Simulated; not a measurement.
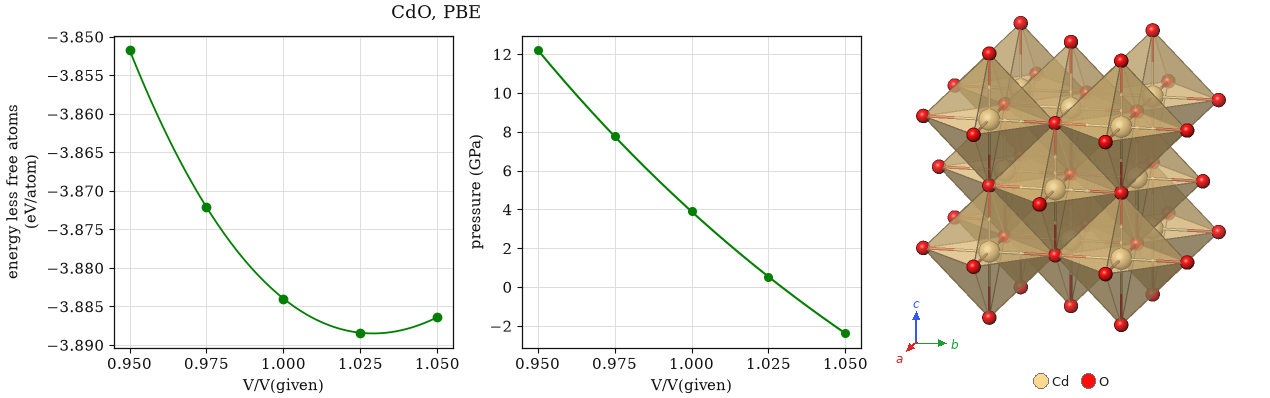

The figure shows the energy less free atoms and pressure against V/V(given) for CdO, space group Fm-3m (No. 225). The conventional cell is drawn beside the plot.

Cell as given: a = 3.339 Å, b = 3.339 Å, c = 3.339 Å, α = 60.00°, β = 60.00°, γ = 60.00°; 2 atoms.

Calculation: periodic Kohn-Sham DFT of a crystal at fixed atoms, scaled to the stated factor times the given cell; pressure positive in compression, energy less spherical unpolarised free atoms. Level: PBE.

- method: all-electron LAPW
- relativity: scalar
- k mesh: 13×13×13
- occupations: Fermi–Dirac
- smearing width: 0.05 eV
- basis error target: 0.25 (meV/atom)
- nucleus: Gaussian

V(given) is 13.16 Å³/atom.

### Give the fitted equation-of-state parameters.

A third-order Birch–Murnaghan fit gives V0 = 13.54 Å³/atom, B0 = 126 GPa and B′ = 4.8.

### Read off the course of the pressure.

It falls from 12.2 GPa at V/V(given) 0.950 to −2.4 GPa at 1.050, and changes sign near 1.030.

Time and hardware: 5 timed runs behind this (inputs of 2 atoms) needed 20 to 27 s of wall time each (median 20 s), on one thread (processor not recorded). The program was a development build.
